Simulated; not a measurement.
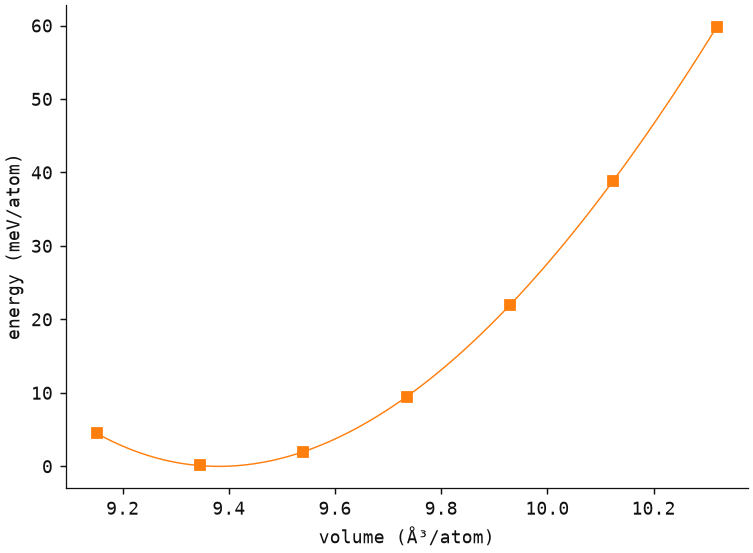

The figure shows the energy against volume for GaN, space group Fm-3m (No. 225).

Cell as given: a = 3.020 Å, b = 3.020 Å, c = 3.020 Å, α = 60.00°, β = 60.00°, γ = 60.00°; 2 atoms.

Method: all-electron LAPW DFT, no spin polarisation; energies at scaled volumes of the given cell, shape and fractions fixed, counted from the fit's minimum, third-order Birch-Murnaghan fit. Level: r2SCAN.

```tsv
setting	value
k mesh	11×11×11
occupations	Fermi–Dirac
smearing width	0.05 eV
potentials	all electron LAPW, scalar relativistic
program settings	basis error eV/atom 0.001
```

This calculation gives: equilibrium volume 9.38 Å³/atom and bulk modulus 244 GPa.

Now the level changes from r2SCAN to PBEsol. What happens?

The equilibrium volume hardly changes (9.38 and 9.39 Å³/atom) and the bulk modulus falls from 244 to 233 GPa (−4.5 %).

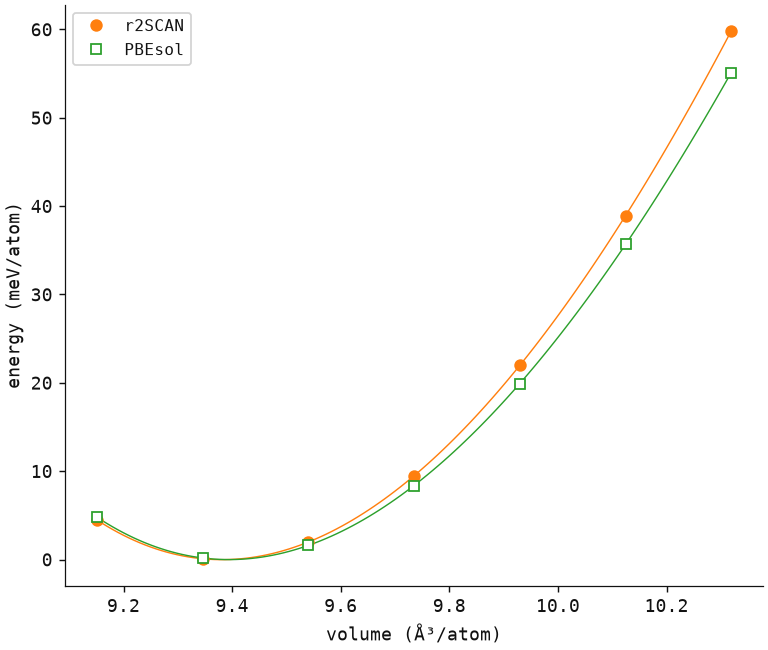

The two results together.

V0 and the bulk modulus come from third-order Birch–Murnaghan fits.

Wall-clock times with 2 atoms in the input: PBEsol equation of state, 74 s; r2SCAN equation of state, 96 s. They ran on one thread of Arm Neoverse V1. This isn't a like-for-like benchmark. The hosts were shared, so the times are rough. The program was a development build.
